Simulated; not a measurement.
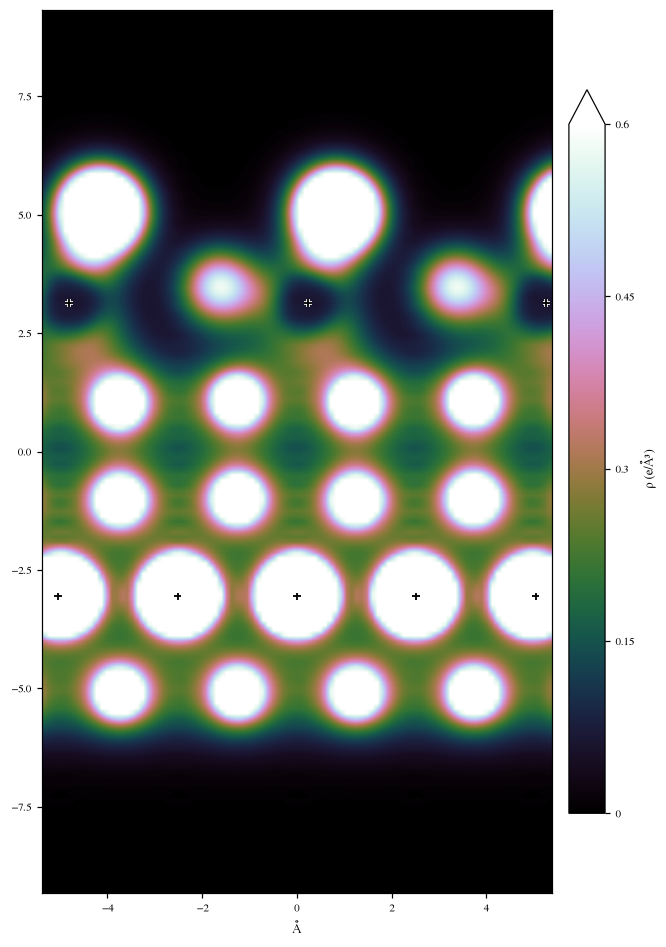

The valence charge density (pseudo) on a plane through atoms (crosses mark nuclei in the plane).

Theory: DFT PBE+D3(BJ), scalar-relativistic, plane waves, PAW.

Candidates:
A. AlCu16Cl2 (slab), a = 5.04 Å, b = 5.04 Å, c = 26.22 Å, α = 90.00°, β = 90.00°, γ = 120.00°. Computed without spin polarisation.
B. MoSe2 (slab), a = 3.28 Å, b = 3.28 Å, c = 46.00 Å, α = 90.00°, β = 90.00°, γ = 120.00°. Computed without spin polarisation.

Which candidate gave the map?

Answer. Candidate A: AlCu16Cl2 on the (010) plane of the calculation cell, a cut from vacuum to vacuum, which holds Cu and Al.

Cost: of two timed runs behind this (PBE+D3(BJ) relaxation), the shorter took 61 s of wall time and the longer 24 min, on 4 threads of Intel Xeon Platinum 8488C (Sapphire Rapids). Shared hosts; development build.
